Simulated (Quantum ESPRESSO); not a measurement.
## Relaxation of cell and atoms, with input and output: RuSi (part 1 of 4)

RuSi (2 atoms in the cell), computed with Kohn-Sham DFT of a periodic cell, PBEsol, SSSP 1.3 efficiency PBE, no spin polarisation (Quantum ESPRESSO 7.5).

The structure derives from a Materials Project entry.

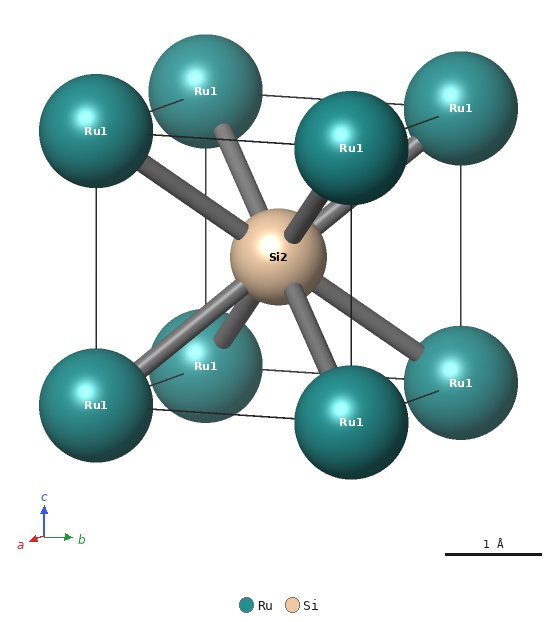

**Figure 1.** The structure (ball-and-stick view of the cell of the calculation, seen slightly off an axis; atoms are numbered from 1 in the order of the input).

**Input file**
```
&CONTROL
  calculation = 'vc-relax'
  prefix = 'pwscf'
  outdir = './tmp'
  pseudo_dir = './pseudo'
  tprnfor = .true.
  tstress = .true.
  disk_io = 'low'
  nstep = 40
  forc_conv_thr = 0.0004
  etot_conv_thr = 1d-05
/
&SYSTEM
  ibrav = 0
  nat = 2
  ntyp = 2
  ecutwfc = 69
  ecutrho = 506
  nbnd = 16
  input_dft = 'pbesol'
  occupations = 'smearing'
  smearing = 'fd'
  degauss = 0.00367493
/
&ELECTRONS
  conv_thr = 4d-10
  electron_maxstep = 120
  mixing_beta = 0.5
/
&IONS
  ion_dynamics = 'bfgs'
/
&CELL
  cell_dynamics = 'bfgs'
  press = 0
  press_conv_thr = 0.3
/
ATOMIC_SPECIES
Ru   101.0700 Ru_ONCV_PBE-1.0.oncvpsp.upf
Si    28.0850 Si.pbe-n-rrkjus_psl.1.0.0.UPF
CELL_PARAMETERS bohr
   5.5106758377    0.0000000000    0.0000000000
   0.0000000000    5.5106758377    0.0000000000
   0.0000000000    0.0000000000    5.5106758377
ATOMIC_POSITIONS bohr
Ru     0.0000000000    0.0000000000    0.0000000000
Si     2.7553379189    2.7553379189    2.7553379189
K_POINTS automatic
9 9 9 0 0 0
```

Machine: 1 thread of Arm Neoverse V2, 24 GiB of memory available, shared host.

Command:
```bash
OMP_NUM_THREADS=1 pw.x -in pw.in > pw.out
```

**Output**
```
This program is part of the open-source Quantum ESPRESSO suite
     for quantum simulation of materials; please cite
         "P. Giannozzi et al., J. Phys.:Condens. Matter 21 395502 (2009);
         "P. Giannozzi et al., J. Phys.:Condens. Matter 29 465901 (2017);
         "P. Giannozzi et al., J. Chem. Phys. 152 154105 (2020);
          URL
     in publications or presentations arising from this work. More details at

     IMPORTANT: XC functional enforced from input :
     Exchange-correlation= PBESOL
                           (   1   4  10   8   0   0   0)
     Any further DFT definition will be discarded
     Please, verify this is what you really want

     Message from routine setup:
     using ibrav=0 with symmetry is DISCOURAGED, use correct ibrav instead

     G-vector sticks info
     --------------------
     sticks:   dense  smooth     PW     G-vecs:    dense   smooth      PW
     Sum        1225     673    197                32231    13037    2109

     Using Slab Decomposition

     bravais-lattice index     =            0
     lattice parameter (alat)  =       5.5107  a.u.
     unit-cell volume          =     167.3457 (a.u.)^3
     number of atoms/cell      =            2
     number of atomic types    =            2
     number of electrons       =        20.00
     number of Kohn-Sham states=           16
     kinetic-energy cutoff     =      69.0000  Ry
     charge density cutoff     =     506.0000  Ry
     scf convergence threshold =      4.0E-10
     mixing beta               =       0.5000
     number of iterations used =            8  plain     mixing
     energy convergence thresh.=      1.0E-05
     force convergence thresh. =      4.0E-04
     press convergence thresh. =      3.0E-01
     Exchange-correlation= PBESOL
                           (   1   4  10   8   0   0   0)
     nstep                     =           40

     celldm(1)=   5.510676  celldm(2)=   0.000000  celldm(3)=   0.000000
     celldm(4)=   0.000000  celldm(5)=   0.000000  celldm(6)=   0.000000

     crystal axes: (cart. coord. in units of alat)
               a(1) = (   1.000000   0.000000   0.000000 )
               a(2) = (   0.000000   1.000000   0.000000 )
               a(3) = (   0.000000   0.000000   1.000000 )

     reciprocal axes: (cart. coord. in units 2 pi/alat)
               b(1) = (  1.000000  0.000000  0.000000 )
               b(2) = (  0.000000  1.000000  0.000000 )
               b(3) = (  0.000000  0.000000  1.000000 )

     PseudoPot. # 1 for Ru read from file:
     Ru_ONCV_PBE-1.0.oncvpsp.upf
     Pseudo is Norm-conserving, Zval = 16.0
     Generated using ONCVPSP code by D. R. Hamann
     Using radial grid of 1458 points,  6 beta functions with:
                l(1) =   0
                l(2) =   0
                l(3) =   1
                l(4) =   1
                l(5) =   2
                l(6) =   2

     PseudoPot. # 2 for Si read from file:
     Si.pbe-n-rrkjus_psl.1.0.0.UPF
     Pseudo is Ultrasoft + core correction, Zval =  4.0
     Generated using "atomic" code by A. Dal Corso  v.5.1
     Using radial grid of 1141 points,  6 beta functions with:
                l(1) =   0
                l(2) =   0
                l(3) =   1
                l(4) =   1
                l(5) =   2
                l(6) =   2
     Q(r) pseudized with 0 coefficients

     atomic species   valence    mass     pseudopotential
     Ru               16.00   101.07000     Ru( 1.00)
     Si                4.00    28.08500     Si( 1.00)

     48 Sym. Ops., with inversion, found

   Cartesian axes

     site n.     atom                  positions (alat units)
         1        Ru     tau(   1) = (   0.0000000   0.0000000   0.0000000  )
         2        Si     tau(   2) = (   0.5000000   0.5000000   0.5000000  )

     number of k points=    35  Fermi-Dirac smearing, width (Ry)=  0.0037
                       cart. coord. in units 2pi/alat
        k(    1) = (   0.0000000   0.0000000   0.0000000), wk =   0.0027435
        k(    2) = (   0.0000000   0.0000000   0.1111111), wk =   0.0164609
        k(    3) = (   0.0000000   0.0000000   0.2222222), wk =   0.0164609
        k(    4) = (   0.0000000   0.0000000   0.3333333), wk =   0.0164609
        k(    5) = (   0.0000000   0.0000000   0.4444444), wk =   0.0164609
        k(    6) = (   0.0000000   0.1111111   0.1111111), wk =   0.0329218
        k(    7) = (   0.0000000   0.1111111   0.2222222), wk =   0.0658436
        k(    8) = (   0.0000000   0.1111111   0.3333333), wk =   0.0658436
        k(    9) = (   0.0000000   0.1111111   0.4444444), wk =   0.0658436
        k(   10) = (   0.0000000   0.2222222   0.2222222), wk =   0.0329218
        k(   11) = (   0.0000000   0.2222222   0.3333333), wk =   0.0658436
        k(   12) = (   0.0000000   0.2222222   0.4444444), wk =   0.0658436
        k(   13) = (   0.0000000   0.3333333   0.3333333), wk =   0.0329218
        k(   14) = (   0.0000000   0.3333333   0.4444444), wk =   0.0658436
        k(   15) = (   0.0000000   0.4444444   0.4444444), wk =   0.0329218
        k(   16) = (   0.1111111   0.1111111   0.1111111), wk =   0.0219479
        k(   17) = (   0.1111111   0.1111111   0.2222222), wk =   0.0658436
        k(   18) = (   0.1111111   0.1111111   0.3333333), wk =   0.0658436
        k(   19) = (   0.1111111   0.1111111   0.4444444), wk =   0.0658436
        k(   20) = (   0.1111111   0.2222222   0.2222222), wk =   0.0658436
        k(   21) = (   0.1111111   0.2222222   0.3333333), wk =   0.1316872
        k(   22) = (   0.1111111   0.2222222   0.4444444), wk =   0.1316872
        k(   23) = (   0.1111111   0.3333333   0.3333333), wk =   0.0658436
        k(   24) = (   0.1111111   0.3333333   0.4444444), wk =   0.1316872
        k(   25) = (   0.1111111   0.4444444   0.4444444), wk =   0.0658436
        k(   26) = (   0.2222222   0.2222222   0.2222222), wk =   0.0219479
        k(   27) = (   0.2222222   0.2222222   0.3333333), wk =   0.0658436
        k(   28) = (   0.2222222   0.2222222   0.4444444), wk =   0.0658436
        k(   29) = (   0.2222222   0.3333333   0.3333333), wk =   0.0658436
        k(   30) = (   0.2222222   0.3333333   0.4444444), wk =   0.1316872
        k(   31) = (   0.2222222   0.4444444   0.4444444), wk =   0.0658436
        k(   32) = (   0.3333333   0.3333333   0.3333333), wk =   0.0219479
        k(   33) = (   0.3333333   0.3333333   0.4444444), wk =   0.0658436
        k(   34) = (   0.3333333   0.4444444   0.4444444), wk =   0.0658436
        k(   35) = (   0.4444444   0.4444444   0.4444444), wk =   0.0219479

     Dense  grid:    32231 G-vectors     FFT dimensions: (  40,  40,  40)

     Smooth grid:    13037 G-vectors     FFT dimensions: (  30,  30,  30)

     Initial potential from superposition of free atoms

     starting charge      19.9989, renormalised to      20.0000
     Starting wfcs are   14 randomized atomic wfcs +    2 random wfcs

     Self-consistent Calculation

     iteration #  1     ecut=    69.00 Ry     beta= 0.50
     Davidson diagonalization with overlap
     ethr =  1.00E-02,  avg # of iterations =  4.0

     Threshold (ethr) on eigenvalues was too large:
     Diagonalizing with lowered threshold

     Davidson diagonalization with overlap
     ethr =  2.59E-04,  avg # of iterations =  1.8

     total energy              =    -199.82319253 Ry
     estimated scf accuracy    <       0.05078466 Ry

     iteration #  2     ecut=    69.00 Ry     beta= 0.50
     Davidson diagonalization with overlap
     ethr =  2.54E-04,  avg # of iterations =  2.0

     total energy              =    -199.82816010 Ry
     estimated scf accuracy    <       0.02288233 Ry

     iteration #  3     ecut=    69.00 Ry     beta= 0.50
     Davidson diagonalization with overlap
     ethr =  1.14E-04,  avg # of iterations =  2.1

     total energy              =    -199.83224833 Ry
     estimated scf accuracy    <       0.00220601 Ry

     iteration #  4     ecut=    69.00 Ry     beta= 0.50
     Davidson diagonalization with overlap
     ethr =  1.10E-05,  avg # of iterations =  1.8

     total energy              =    -199.83247499 Ry
     estimated scf accuracy    <       0.00006622 Ry

     iteration #  5     ecut=    69.00 Ry     beta= 0.50
     Davidson diagonalization with overlap
     ethr =  3.31E-07,  avg # of iterations =  2.8

     total energy              =    -199.83248553 Ry
     estimated scf accuracy    <       0.00001058 Ry

     iteration #  6     ecut=    69.00 Ry     beta= 0.50
     Davidson diagonalization with overlap
     ethr =  5.29E-08,  avg # of iterations =  1.3

     total energy              =    -199.83248707 Ry
     estimated scf accuracy    <       0.00000012 Ry

     iteration #  7     ecut=    69.00 Ry     beta= 0.50
     Davidson diagonalization with overlap
     ethr =  6.03E-10,  avg # of iterations =  3.3

     total energy              =    -199.83248713 Ry
     estimated scf accuracy    <       0.00000005 Ry

     iteration #  8     ecut=    69.00 Ry     beta= 0.50
     Davidson diagonalization with overlap
     ethr =  2.54E-10,  avg # of iterations =  1.1

     total energy              =    -199.83248713 Ry
     estimated scf accuracy    <          9.2E-10 Ry

     iteration #  9     ecut=    69.00 Ry     beta= 0.50
     Davidson diagonalization with overlap
     ethr =  4.61E-12,  avg # of iterations =  2.2

     total energy              =    -199.83248713 Ry
     estimated scf accuracy    <          9.1E-10 Ry

     iteration # 10     ecut=    69.00 Ry     beta= 0.50
     Davidson diagonalization with overlap
     ethr =  4.53E-12,  avg # of iterations =  1.5

     End of self-consistent calculation

          k = 0.0000 0.0000 0.0000 (  1647 PWs)   bands (ev):

   -53.2029 -23.0540 -23.0540 -23.0540   6.5330  14.5674  14.5674  18.8591
    18.8591  18.8591  22.4415  22.4415  22.4415  29.2005  29.2005  31.2064

          k = 0.0000 0.0000 0.1111 (  1631 PWs)   bands (ev):

   -53.2003 -23.0878 -23.0510 -23.0510   6.7742  14.5791  14.6662  18.3891
    18.3891  18.8973  21.6449  23.0848  23.0848  28.6339  29.7414  32.0992

          k = 0.0000 0.0000 0.2222 (  1619 PWs)   bands (ev):

   -53.1936 -23.1728 -23.0435 -23.0435   7.4737  14.3232  14.9326  17.5446
    17.5446  18.9958  20.5622  24.4681  24.4681  27.3763  30.1888  34.7425

          k = 0.0000 0.0000 0.3333 (  1614 PWs)   bands (ev):

   -53.1860 -23.2683 -23.0349 -23.0349   8.5647  13.3156  15.2710  16.8425
    16.8425  19.1115  20.4309  26.1230  26.1271  26.1271  30.3735  32.1924

          k = 0.0000 0.0000 0.4444 (  1630 PWs)   bands (ev):

   -53.1811 -23.3300 -23.0293 -23.0293   9.8962  11.8469  15.5182  16.4609
    16.4609  19.1892  20.8456  25.3583  27.9415  27.9415  30.0169  30.0169

          k = 0.0000 0.1111 0.1111 (  1631 PWs)   bands (ev):

   -53.1977 -23.0863 -23.0830 -23.0480   7.0090  14.6709  14.7005  17.8930
    18.2680  18.6518  22.0274  22.4567  23.6547  28.6824  30.1216  32.6836

          k = 0.0000 0.1111 0.2222 (  1628 PWs)   bands (ev):

   -53.1910 -23.1692 -23.0765 -23.0405   7.6880  14.4396  14.9580  17.1250
    17.5822  18.6699  20.9606  23.5098  24.9227  27.7990  30.9402  33.5683

          k = 0.0000 0.1111 0.3333 (  1622 PWs)   bands (ev):

   -53.1834 -23.2641 -23.0674 -23.0319   8.7375  13.4252  15.3158  16.6422
    16.9160  18.8008  20.5785  24.7733  26.4272  26.8723  31.1884  31.4485

          k = 0.0000 0.1111 0.4444 (  1614 PWs)   bands (ev):

   -53.1785 -23.3255 -23.0615 -23.0263   9.9761  12.0419  15.6318  16.2989
    16.5452  18.8952  20.8325  25.3333  27.2201  27.9257  28.9654  30.3074

          k = 0.0000 0.2222 0.2222 (  1612 PWs)   bands (ev):

   -53.1844 -23.1636 -23.1561 -23.0330   8.2977  14.4968  14.9468  16.6052
    17.5447  18.1530  21.2429  22.6943  25.9041  27.7310  31.8351  32.5600

          k = 0.0000 0.2222 0.3333 (  1615 PWs)   bands (ev):

   -53.1769 -23.2536 -23.1492 -23.0245   9.2012  13.6485  15.2896  16.4583
    17.1049  18.1439  20.7740  23.4487  26.8402  27.0567  30.0230  32.2304

          k = 0.0000 0.2222 0.4444 (  1622 PWs)   bands (ev):

   -53.1720 -23.3140 -23.1424 -23.0189  10.1329  12.6321  15.7187  16.1715
    16.7717  18.2517  20.7489  24.5092  26.3152  27.3684  28.5523  31.6483

          k = 0.0000 0.3333 0.3333 (  1614 PWs)   bands (ev):

   -53.1695 -23.2443 -23.2386 -23.0160   9.7932  13.6968  15.2722  16.4926
    17.2477  17.6263  20.6639  23.0939  26.1829  26.7800  29.8850  32.9449

          k = 0.0000 0.3333 0.4444 (  1619 PWs)   bands (ev):

   -53.1646 -23.3009 -23.2335 -23.0104  10.2390  13.5518  15.5322  16.3004
    17.0571  17.6392  20.5644  23.6002  25.0656  26.5318  29.7968  33.7206

          k = 0.0000 0.4444 0.4444 (  1628 PWs)   bands (ev):

   -53.1598 -23.2928 -23.2919 -23.0049  10.2721  14.5217  15.4774  15.9935
    17.2478  17.3027  20.4492  23.2137  24.3335  25.9687  31.2409  33.2959

          k = 0.1111 0.1111 0.1111 (  1635 PWs)   bands (ev):

   -53.1951 -23.0846 -23.0799 -23.0799   7.2374  14.7583  14.7583  17.6584
    18.1496  18.1496  22.6660  22.6660  22.9997  29.6831  29.6831  33.1340

          k = 0.1111 0.1111 0.2222 (  1628 PWs)   bands (ev):

   -53.1884 -23.1657 -23.0748 -23.0721   7.8958  14.5642  14.9957  17.1051
    17.2574  18.2632  21.4229  23.8622  23.9374  28.7236  31.0135  32.6873

          k = 0.1111 0.1111 0.3333 (  1620 PWs)   bands (ev):

   -53.1809 -23.2600 -23.0656 -23.0631   8.9046  13.5574  15.3133  16.4940
    16.9822  18.4461  20.8040  24.9262  25.1080  28.0555  30.1977  32.2240

          k = 0.1111 0.1111 0.4444 (  1616 PWs)   bands (ev):

   -53.1759 -23.3210 -23.0595 -23.0573  10.0576  12.2467  15.6281  15.9847
    16.9438  18.5676  20.8739  25.5114  25.9795  28.5946  28.6141  30.4286

          k = 0.1111 0.2222 0.2222 (  1620 PWs)   bands (ev):

   -53.1819 -23.1601 -23.1527 -23.0655   8.4856  14.6803  14.9373  16.6895
    17.1702  17.7340  21.8637  22.8724  24.7307  28.8924  31.2685  32.2156

          k = 0.1111 0.2222 0.3333 (  1621 PWs)   bands (ev):

   -53.1744 -23.2496 -23.1458 -23.0565   9.3542  13.8237  15.1244  16.4716
    17.1231  17.8297  21.1577  23.5027  25.5353  27.7817  30.4131  31.7413

          k = 0.1111 0.2222 0.4444 (  1616 PWs)   bands (ev):

   -53.1695 -23.3097 -23.1391 -23.0506  10.2337  12.8272  15.2135  16.2291
    17.3764  17.9430  20.8956  24.2187  25.9968  26.7704  30.0684  30.6077

          k = 0.1111 0.3333 0.3333 (  1620 PWs)   bands (ev):

   -53.1669 -23.2403 -23.2348 -23.0476   9.9341  13.8451  14.9501  16.4333
    17.3386  17.7120  21.0844  22.8389  25.6907  26.5265  31.0591  31.9726

          k = 0.1111 0.3333 0.4444 (  1617 PWs)   bands (ev):

   -53.1621 -23.2968 -23.2297 -23.0418  10.3798  13.6433  14.9151  16.2700
    17.6793  17.8251  20.7644  22.9395  25.1530  26.1741  30.7946  31.6328

          k = 0.1111 0.4444 0.4444 (  1626 PWs)   bands (ev):

   -53.1573 -23.2888 -23.2879 -23.0360  10.4418  14.4047  14.8216  15.8373
    18.0016  18.0457  20.5312  22.2794  24.3572  26.0108  31.4081  32.0124

          k = 0.2222 0.2222 0.2222 (  1622 PWs)   bands (ev):

   -53.1753 -23.1539 -23.1441 -23.1441   9.0132  14.8564  14.8564  16.5209
    17.1116  17.1116  23.1064  23.1185  23.1185  29.4037  31.0022  31.0022

          k = 0.2222 0.2222 0.3333 (  1619 PWs)   bands (ev):

   -53.1679 -23.2395 -23.1399 -23.1342   9.7701  14.1398  14.6536  16.7939
    16.9235  17.6150  21.8383  23.0717  24.4711  28.2382  29.4079  31.9967

          k = 0.2222 0.2222 0.4444 (  1622 PWs)   bands (ev):

   -53.1630 -23.2988 -23.1331 -23.1278  10.4891  13.2788  14.4692  16.7241
    17.3718  18.2015  21.1355  22.8182  25.6311  27.6750  28.0946  31.6462

          k = 0.2222 0.3333 0.3333 (  1621 PWs)   bands (ev):

   -53.1605 -23.2304 -23.2253 -23.1270  10.3219  13.9671  14.2931  16.7153
    17.5931  17.8802  21.8107  22.1237  24.5955  27.2404  29.5510  30.7952

          k = 0.2222 0.3333 0.4444 (  1621 PWs)   bands (ev):

   -53.1557 -23.2864 -23.2203 -23.1206  10.7687  13.6348  14.0176  16.7839
    17.9269  18.8205  21.1296  21.4106  25.3245  26.3454  29.0298  30.5535

          k = 0.2222 0.4444 0.4444 (  1620 PWs)   bands (ev):

   -53.1509 -23.2787 -23.2779 -23.1142  10.9297  13.7473  13.8710  16.6840
    19.1457  19.2015  20.3784  20.8896  24.4028  26.1066  29.6892  29.9841

          k = 0.3333 0.3333 0.3333 (  1628 PWs)   bands (ev):

   -53.1532 -23.2210 -23.2144 -23.2144  10.8461  13.6981  13.6981  17.7764
    18.0434  18.0434  20.4739  23.4729  23.4729  27.7198  28.6763  28.6763

          k = 0.3333 0.3333 0.4444 (  1614 PWs)   bands (ev):

   -53.1484 -23.2745 -23.2113 -23.2074  11.2798  13.3623  13.3733  18.1452
    18.1593  19.5653  19.6547  21.8848  24.9904  26.7799  27.4702  29.0082

          k = 0.3333 0.4444 0.4444 (  1623 PWs)   bands (ev):

   -53.1436 -23.2671 -23.2664 -23.2022  11.6456  13.0961  13.1421  18.2965
    18.4988  19.7727  20.3374  21.8160  24.1232  26.2596  27.9230  28.0322

          k = 0.4444 0.4444 0.4444 (  1616 PWs)   bands (ev):

   -53.1388 -23.2598 -23.2589 -23.2589  12.2877  12.7552  12.7552  17.2036
    19.9665  19.9665  21.3741  22.9371  22.9371  26.5141  26.5141  26.9383

     the Fermi energy is    19.8118 ev

!    total energy              =    -199.83248713 Ry
     estimated scf accuracy    <          1.9E-12 Ry
     smearing contrib. (-TS)   =      -0.00023148 Ry
     internal energy E=F+TS    =    -199.83225566 Ry

     The total energy is F=E-TS. E is the sum of the following terms:
     one-electron contribution =     -55.08326396 Ry
     hartree contribution      =      39.95427229 Ry
     xc contribution           =     -26.03076277 Ry
     ewald contribution        =    -158.67250122 Ry

     convergence has been achieved in  10 iterations

     Forces acting on atoms (cartesian axes, Ry/au):

     atom    1 type  1   force =     0.00000000    0.00000000    0.00000000
     atom    2 type  2   force =     0.00000000    0.00000000    0.00000000

     Total force =     0.000000     Total SCF correction =     0.000000

     Computing stress (Cartesian axis) and pressure

          total   stress  (Ry/bohr**3)                   (kbar)     P=      -15.30
  -0.00010404   0.00000000   0.00000000          -15.30        0.00        0.00
   0.00000000  -0.00010404   0.00000000            0.00      -15.30        0.00
   0.00000000   0.00000000  -0.00010404            0.00        0.00      -15.30

     BFGS Geometry Optimization
     Energy error            =      1.4E-04 Ry
     Gradient error          =      0.0E+00 Ry/Bohr
     Cell gradient error     =      1.5E+01 kbar

     number of scf cycles    =   1
     number of bfgs steps    =   0

     enthalpy           new  =    -199.8324871336 Ry
```

The PBEsol cell relaxation behind this (2 atoms in its input) took 46 s (wall time) on one thread of Arm Neoverse V2. The machine was shared with other jobs, which can slow a run.
